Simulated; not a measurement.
# Geometry relaxation of HfO$_{2}$ (part 2 of 2)

HfO$_{2}$ (slab, 9 atoms in the cell); DFT PBEsol, scalar-relativistic, plane waves, PAW, no spin polarisation; cutoff 420 eV, 8×8×1 k-mesh, Gaussian smearing of 0.05 eV. The structure derives from an entry of the Crystallography Open Database. The input holds or restrains some coordinates. It belongs to a series of runs on one base structure; here: clean slab, lower half held.

Geometry of the input (Å; fractional positions):
```
3.5666  0.0000  0.0000
0.0000  3.5666  0.0000
0.0000  0.0000  23.3049
O  0.5000  0.0000  0.3647
O  0.0000  0.5000  0.3647
Hf 0.5000  0.5000  0.4188
O  0.0000  0.5000  0.4729
O  0.5000  0.0000  0.4729
Hf 0.0000  0.0000  0.5271
O  0.5000  0.0000  0.5812
O  0.0000  0.5000  0.5812
Hf 0.5000  0.5000  0.6353
```

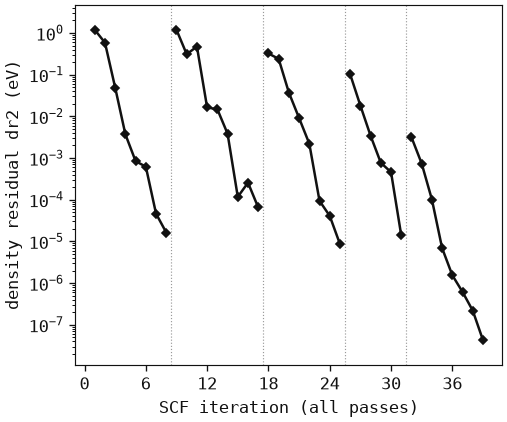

Fig. 1: Convergence of the self-consistent field: density residual dr2 against the SCF iteration. The dotted lines part the SCF passes of the relaxation: geometry steps, rejected trials and re-solves on a re-selected basis. The 5 passes take 6 to 9 iterations each, 39 in all.

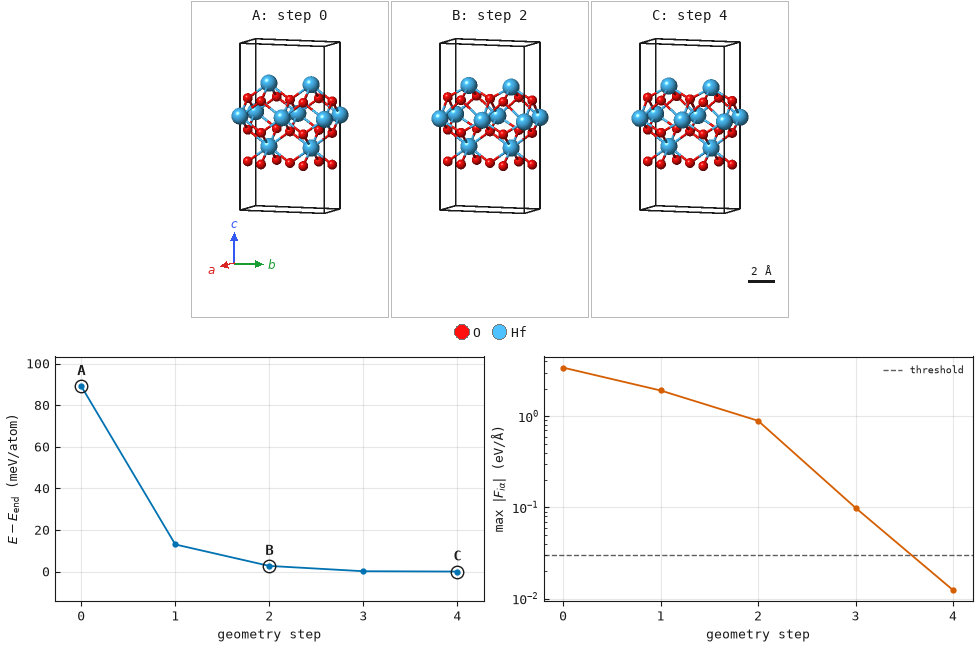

Fig. 2: Frames of the restrained relaxation (ball-and-stick view of the 1 × 2 repeat of the cell, with the vacuum cut short, seen slightly off an axis) above the curves, on which the letters mark them (the first geometry is step 0 here and step 1 in the log).

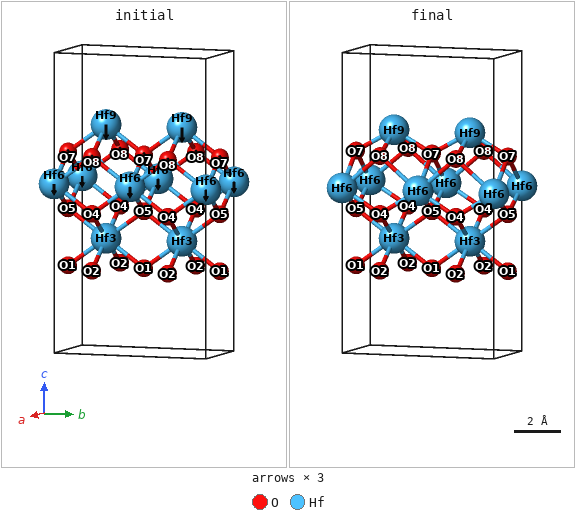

Fig. 3: Before (left) and after (right) the restrained relaxation, at one scale (ball-and-stick view of the 1 × 2 repeat of the cell, with the vacuum cut short, seen slightly off an axis). The black arrows give the displacements, magnified 3 times. The atom that moves furthest is Hf9 (0.23 Å). By element the largest moves are Hf 0.23 Å, O 0.04 Å. The lattice vectors keep their values. Among the contacts that change: O7–Hf9 2.184 → 2.038 Å, Hf6–O7 2.184 → 2.318 Å, O4–Hf6 2.184 → 2.086 Å. Among the angles that change: Hf9–O7–Hf9 109.5° → 122.1°, O7–Hf9–O7 109.5° → 122.1°, Hf6–O7–Hf6 109.5° → 100.6°. The energy falls by 89.1 meV per atom in 4 geometry steps. Largest force component left free by the constraints: 3.4 eV/Å at the start, 0.012 eV/Å at the end. (Atoms are counted from 1 in the order of the input.)

```
WARN: The output density's exchange-correlation potential varies sharply where the density is thin. Do not read a vacuum level from v_tot or v_xc, or from such a field of the output density. On a cell that repeats whose density bears no net charge and no dipole along the vacuum's axis use v_es (v_loc + v_h of the components); under efield.dipole_correction with no amplitude use v_es + v_field, which holds any external_charges[].barrier, or the levels of the report's work_function block, which leave it out; under a non-zero efield.amplitude the vacuum is tilted and has no level; on a cell that repeats and bears such a dipole with no correction it is tilted too, and efield.dipole_correction with no amplitude gives each side of its ramp a level where efield: is served; in a cell that repeats whose density bears a net charge (total_charge, or a fill off its count) it is curved and has none; of a slab under crystal.periodic whose density bears no net charge use v_es, which has a level on each side, short of where the two are joined; of another it falls or rises all the way out and has none; of a slab beside external_charges read slab_vacuum_level instead, which it has where they leave it neutral. The grid or the basis barely resolves most such structure, and the values can differ between equally converged runs; as a rule a tighter scf.convergence.dr2_threshold does not remove it. Where the density itself ripples (under the LDA too) a higher basis.ecutwfc lessens it. The files hold the spikes' plane waves up to the density's cutoff. Files: v_tot_of_output_density and the like, and their columns of v_z.tsv (output.write_potential); v_xc_of_output_density and the like, and their columns of v_comp_z.tsv (output.write_potential_components). Measured: with its Gaussian average of σ = 0.25 Å subtracted twice, the exchange-correlation potential is over 0.1 eV at 49 of the grid points where the equally averaged density (valence and model cores) is under 1e-3 e/Å³, and 0.180 eV at the most among them, at an averaged density of 4.4e-7 e/Å³. The input density's (outcome.potential() and, of a run that writes arrays, v_tot and v_xc) is over 0.1 eV, so measured, at 600 points of its own thin density, 0.209 eV at the most. See output.write_potential in the manual, Limitations
SCF converged after 8 iterations
Free energy (F): -50165.699744 eV
Harris-Foulkes:  -50165.699744 eV  (|F-HF|=1.33e-7)
Internal energy: -50165.694302 eV  (E = F + TS)
E sigma→0 (E₀):  -50165.697023 eV
Entropy (-TS):   -0.005441 eV (-0.605 meV/atom)
Fermi energy:    1.143582 eV
Dipole field:    D = 0.186224 V/Å  (p = 0.305088 e·Å, saw-weighted, corrected)
Work function:   Φ+ = 4.9840 eV   Φ− = 9.3239 eV
Levels:          The Fermi level and band energies are counted from a zero that moves with the ramp; work functions are not
--- Per-component energies (eV) ---
  E_band       = -1748.531755
  E_kinetic    = 2306.046021
  E_local      = -187652.587740  (includes V_loc(G=0)·N_el)
  E_nonlocal   = -3422.239111
  E_hartree    = 92160.549548
  E_xc         = -1325.203587
  E_vxc        = -1352.406631  (∫ρ·V_xc dr)
  E_paw        = -21331.786858  (= ΣΔE_a)
  E_vpaw       = 4054.477700  (= ΣTr[D̂ρ^β])
  E_aug_tail   = 0.014521  (compensation charges beyond the density's cutoff)
  E_efield     = 0.028407  (sawtooth field / dipole correction)
  E_vefield    = -2.960712  (∫n·V_field dr)
  E_ewald      = 69095.519494
  E_core_change = 3.965002  (= ΣΔE_core)
  E_smearing   = -0.005441  (= −TS)
  E_closure    = -0.000000  (closes the sum)
  Σ components = -50165.699744   (vs F -50165.699744, Δ=0.00e0)
--- Forces (eV/Å), atoms counted from 1 ---
  atom   1  O     -0.00000000     0.00000000     1.82070502
  atom   2  O     -0.00000000     0.00000000     1.82070502
  atom   3  Hf     0.00000000     0.00000000    -7.67960792
  atom   4  O      0.00000000     0.00000000     2.00562004
  atom   5  O      0.00000000     0.00000000     2.00562004
  atom   6  Hf    -0.00000000     0.00000000     0.00344944
  atom   7  O      0.00000000     0.00000000     0.00556934
  atom   8  O     -0.00000000     0.00000000     0.00556934
  atom   9  Hf    -0.00000000     0.00000000     0.01237143
  max |Σ_I F_I| component: 1.74e-6 eV/Å
--- Band table (eV; the first three rows and the last of 15) ---
  k-point 0: bands = ["-62.6338", "-62.5317", "-60.2721", "-31.5847", "-31.3314", "-31.3314", "-31.3009", "-31.1874", "-31.1874", "-29.1406", "-28.9311", "-28.9311", "-20.2401", "-19.0287", "-19.0099", "-18.1451", "-15.5541", "-14.2407", "-12.5320", "-12.5320", "-12.5149", "-12.5002", "-12.5002", "-12.4959", "-12.4390", "-12.4156", "-12.4156", "-12.3937", "-12.3834", "-12.3793", "-12.3793", "-12.2827", "-10.1711", "-10.1711", "-10.1589", "-10.1347", "-10.1347", "-10.1312", "-10.0502", "-7.5986", "-7.0393", "-7.0393", "-6.3697", "-6.0664", "-6.0664", "-5.1598", "-4.0315", "-3.4452", "-3.4452", "-2.8275", "-2.8275", "-1.5180", "-1.5180", "-0.8289", "0.0559", "0.4643", "1.3972", "1.3972", "2.3298", "2.6618", "3.2677", "3.4374", "4.4697", "5.1074", "5.2083", "5.2898", "5.4763", "5.4763", "6.0263"]
  k-point 1: bands = ["-62.6330", "-62.5310", "-60.2713", "-31.5803", "-31.3774", "-31.3277", "-31.3046", "-31.2175", "-31.1867", "-29.1307", "-28.9748", "-28.9293", "-20.1326", "-19.0301", "-18.9421", "-18.1567", "-15.5056", "-14.2843", "-12.5347", "-12.5306", "-12.5137", "-12.5048", "-12.5012", "-12.4954", "-12.4469", "-12.4146", "-12.4111", "-12.3926", "-12.3852", "-12.3838", "-12.3775", "-12.2965", "-10.1704", "-10.1667", "-10.1585", "-10.1382", "-10.1353", "-10.1307", "-10.0621", "-7.4578", "-7.0008", "-6.9568", "-6.2851", "-6.0313", "-5.9688", "-5.0155", "-3.9985", "-3.6528", "-3.5352", "-3.0535", "-2.9810", "-1.6070", "-1.4992", "-0.7174", "0.2726", "0.4507", "1.1820", "1.2101", "2.5409", "2.7375", "3.2625", "3.3062", "4.5874", "4.8206", "5.3040", "5.3131", "5.5989", "5.6267", "6.2227"]
  k-point 2: bands = ["-62.6309", "-62.5291", "-60.2695", "-31.5897", "-31.4645", "-31.3441", "-31.3186", "-31.2592", "-31.1855", "-29.1090", "-29.0758", "-28.9250", "-19.8660", "-19.0815", "-18.7523", "-18.1908", "-15.3548", "-14.4061", "-12.5399", "-12.5275", "-12.5199", "-12.5076", "-12.5040", "-12.4937", "-12.4620", "-12.4126", "-12.4067", "-12.3939", "-12.3900", "-12.3891", "-12.3733", "-12.3264", "-10.1689", "-10.1603", "-10.1548", "-10.1436", "-10.1391", "-10.1268", "-10.0880", "-7.1098", "-6.7682", "-6.7195", "-6.2442", "-5.9330", "-5.5823", "-4.6901", "-4.1586", "-4.0388", "-3.8999", "-3.5908", "-3.1516", "-1.5798", "-1.3690", "-0.4425", "0.3653", "0.6886", "0.7351", "0.8184", "2.2433", "2.9181", "3.1628", "3.3482", "4.3672", "4.8006", "5.4018", "5.5143", "5.7921", "5.8117", "6.2963"]
  k-point 14: bands = ["-62.6226", "-62.5212", "-60.2614", "-31.6704", "-31.6704", "-31.4224", "-31.4224", "-31.3652", "-31.2836", "-29.1993", "-29.1993", "-29.0167", "-18.8999", "-18.8999", "-18.1861", "-18.1861", "-14.7131", "-14.7131", "-12.5508", "-12.5402", "-12.5279", "-12.5279", "-12.5231", "-12.4886", "-12.4886", "-12.4195", "-12.4100", "-12.4099", "-12.3998", "-12.3998", "-12.3651", "-12.3651", "-10.1667", "-10.1667", "-10.1539", "-10.1485", "-10.1485", "-10.1192", "-10.1192", "-8.1362", "-7.7951", "-6.4218", "-6.3188", "-4.9425", "-4.9425", "-4.3817", "-3.5794", "-3.5794", "-3.5668", "-2.5148", "-2.3328", "-2.3319", "-2.0980", "0.2207", "0.2207", "0.9548", "1.7381", "1.7381", "1.8026", "2.0704", "2.1785", "3.0253", "3.2845", "5.1416", "5.1416", "5.4601", "5.6365", "6.6259", "6.9360"]
--- Relaxed structure (5 steps of the walk, 5 accepted, 0 SCFs on fresh bases) ---
  F+E_penalty+E_count = -50165.69974370 eV   max|allowed force component| = 1.237e-2 eV/Å
  atoms:
    - { symbol: O, position: [0.5, 0.0, 0.36473043] }
    - { symbol: O, position: [0.0, 0.5, 0.36473043] }
    - { symbol: Hf, position: [0.5, 0.5, 0.41883825799999996] }
    - { symbol: O, position: [0.0, 0.5, 0.472946086] }
    - { symbol: O, position: [0.5, 0.0, 0.472946086] }
    - { symbol: Hf, position: [-5.737430042446158e-35, 0.0, 0.519358974486245] }
    - { symbol: O, position: [0.5, 0.0, 0.5828742471885311] }
    - { symbol: O, position: [2.6999670787981924e-34, 0.5, 0.5828742471885311] }
    - { symbol: Hf, position: [0.5, 0.5, 0.6252137215989847] }
```

Trajectory as extended XYZ (Å, eV, eV/Å), 5 frames, from step=1 to step=5:
```
9
Lattice="3.5666 0.0000 0.0000 0.0000 3.5666 0.0000 0.0000 0.0000 23.3049" Properties=species:S:1:pos:R:3:forces:R:3 step=1 energy=-50164.89750
O     1.7833    0.0000    8.5000    0.0000   0.0000   0.8775
O     0.0000    1.7833    8.5000    0.0000   0.0000   0.8775
Hf    1.7833    1.7833    9.7610    0.0000   0.0000  -3.7983
O     0.0000    1.7833   11.0220    0.0000   0.0000   1.9878
O     1.7833    0.0000   11.0220    0.0000   0.0000   1.9878
Hf    0.0000    0.0000   12.2829    0.0000   0.0000  -3.4242
O     1.7833    0.0000   13.5439    0.0000   0.0000   2.3631
O     0.0000    1.7833   13.5439    0.0000   0.0000   2.3631
Hf    1.7833    1.7833   14.8049    0.0000   0.0000  -3.2335
9
Lattice="3.5666 0.0000 0.0000 0.0000 3.5666 0.0000 0.0000 0.0000 23.3049" Properties=species:S:1:pos:R:3:forces:R:3 step=2 energy=-50165.58248
O     1.7833    0.0000    8.5000    0.0000   0.0000   1.4668
O     0.0000    1.7833    8.5000    0.0000   0.0000   1.4668
Hf    1.7833    1.7833    9.7610    0.0000   0.0000  -6.2408
O     0.0000    1.7833   11.0220    0.0000   0.0000   2.0665
O     1.7833    0.0000   11.0220    0.0000   0.0000   2.0665
Hf    0.0000    0.0000   12.1768    0.0000   0.0000  -1.9220
O     1.7833    0.0000   13.5479    0.0000   0.0000   0.8954
O     0.0000    1.7833   13.5479    0.0000   0.0000   0.8954
Hf    1.7833    1.7833   14.6085    0.0000   0.0000  -0.6956
9
Lattice="3.5666 0.0000 0.0000 0.0000 3.5666 0.0000 0.0000 0.0000 23.3049" Properties=species:S:1:pos:R:3:forces:R:3 step=3 energy=-50165.67539
O     1.7833    0.0000    8.5000    0.0000   0.0000   1.9138
O     0.0000    1.7833    8.5000    0.0000   0.0000   1.9138
Hf    1.7833    1.7833    9.7610    0.0000   0.0000  -8.0336
O     0.0000    1.7833   11.0220    0.0000   0.0000   2.0333
O     1.7833    0.0000   11.0220    0.0000   0.0000   2.0333
Hf    0.0000    0.0000   12.0846    0.0000   0.0000   0.8938
O     1.7833    0.0000   13.6204    0.0000   0.0000  -0.1498
O     0.0000    1.7833   13.6204    0.0000   0.0000  -0.1498
Hf    1.7833    1.7833   14.6164    0.0000   0.0000  -0.4554
9
Lattice="3.5666 0.0000 0.0000 0.0000 3.5666 0.0000 0.0000 0.0000 23.3049" Properties=species:S:1:pos:R:3:forces:R:3 step=4 energy=-50165.69829
O     1.7833    0.0000    8.5000    0.0000   0.0000   1.8269
O     0.0000    1.7833    8.5000    0.0000   0.0000   1.8269
Hf    1.7833    1.7833    9.7610    0.0000   0.0000  -7.7224
O     0.0000    1.7833   11.0220    0.0000   0.0000   1.9301
O     1.7833    0.0000   11.0220    0.0000   0.0000   1.9301
Hf    0.0000    0.0000   12.0976    0.0000   0.0000   0.0367
O     1.7833    0.0000   13.5726    0.0000   0.0000   0.0363
O     0.0000    1.7833   13.5726    0.0000   0.0000   0.0363
Hf    1.7833    1.7833   14.5553    0.0000   0.0000   0.0990
9
Lattice="3.5666 0.0000 0.0000 0.0000 3.5666 0.0000 0.0000 0.0000 23.3049" Properties=species:S:1:pos:R:3:forces:R:3 step=5 energy=-50165.69974
O     1.7833    0.0000    8.5000    0.0000   0.0000   1.8207
O     0.0000    1.7833    8.5000    0.0000   0.0000   1.8207
Hf    1.7833    1.7833    9.7610    0.0000   0.0000  -7.6796
O     0.0000    1.7833   11.0220    0.0000   0.0000   2.0056
O     1.7833    0.0000   11.0220    0.0000   0.0000   2.0056
Hf    0.0000    0.0000   12.1036    0.0000   0.0000   0.0034
O     1.7833    0.0000   13.5838    0.0000   0.0000   0.0056
O     0.0000    1.7833   13.5838    0.0000   0.0000   0.0056
Hf    1.7833    1.7833   14.5705    0.0000   0.0000   0.0124
```

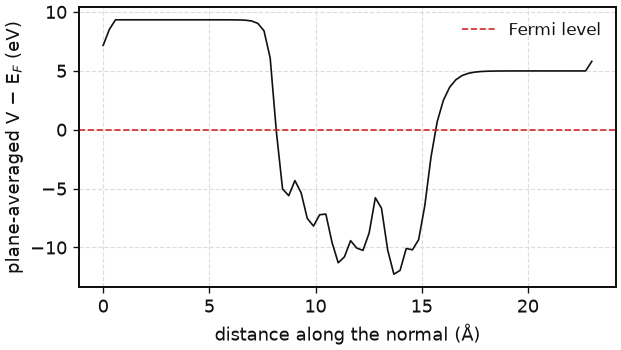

Fig. 4: Plane average of the electrostatic potential energy of an electron across the cell, from the Fermi level. The vacuum level lies 4.98 eV above the Fermi level on the upper side and 9.32 eV on the lower.

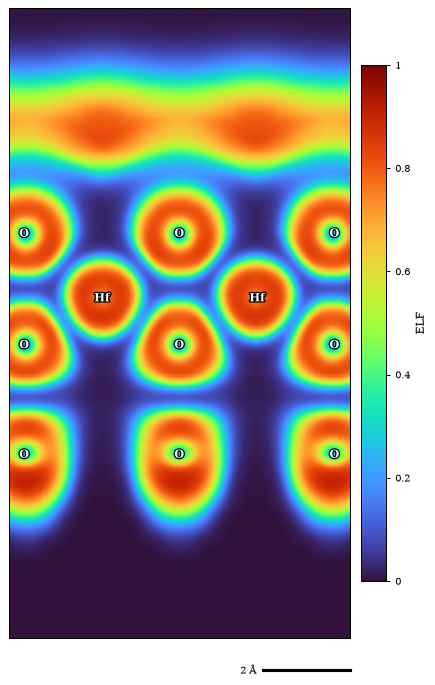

Fig. 5: ELF on the (010) plane of the calculation cell, a cut from vacuum to vacuum. Atoms in the plane: O and Hf. Hf–O (2.09 Å): the ELF peaks at about 0.80 in the valence shell of O, 0.6 Å from its nucleus, and drops to about 0.20 between the two atoms; a polar contact without a shared pair, in a metal. Hf–O (2.32 Å): the ELF peaks at about 0.85 in the valence shell of O, 0.6 Å from its nucleus, and drops to about 0.10 between the two atoms (a polar contact without a shared pair, in a metal). The strong features right at Hf lie inside the PAW spheres (semicore, d or f shells) and say nothing about bonding. The fields are those of the smooth PAW valence density.

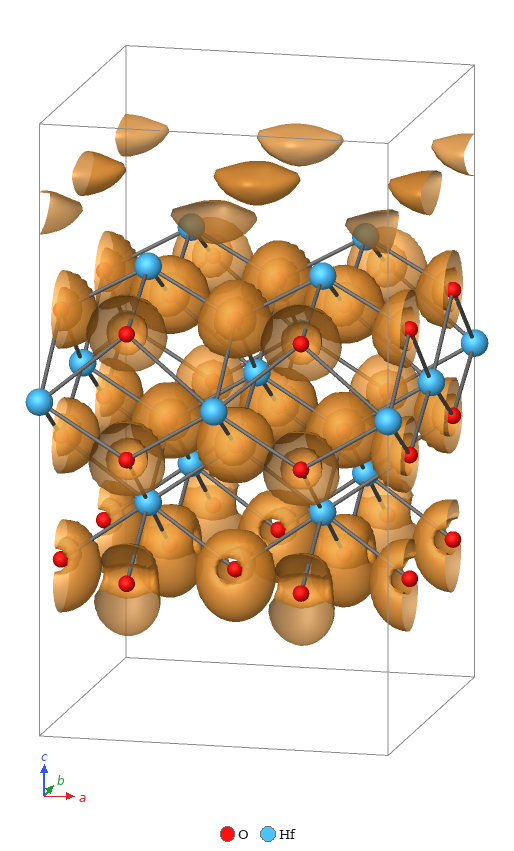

Fig. 6: Isosurface of the electron localisation function at 0.75 (orange), seen slightly off an axis. Only the valence region is drawn (cores and ρ < 0.01 e/Å³ removed). Sticks mark near contacts. Values along some short contacts: Hf–O (2.04 Å): the ELF peaks at about 0.80 in the valence shell of O, 0.6 Å from its nucleus, and drops to about 0.20 between the two atoms; a polar contact without a shared pair, in a metal. Hf–O (2.09 Å): the ELF peaks at about 0.80 in the valence shell of O, 0.6 Å from its nucleus, and drops to about 0.20 between the two atoms (no shared pair; the contact is polar).

Time and hardware: a run of the PBEsol relaxation behind this (9 atoms in its input) took 1.7 min (wall time) on 2 threads of Arm Neoverse V2, with a peak memory of 0.69 GiB. Launch command: `dft run input.yaml --threads 2 --pin off --max-ram 5120MiB --backend cpu --events-out ev --progress --plain --runs-dir out`. The host was shared, and the program was a development build.
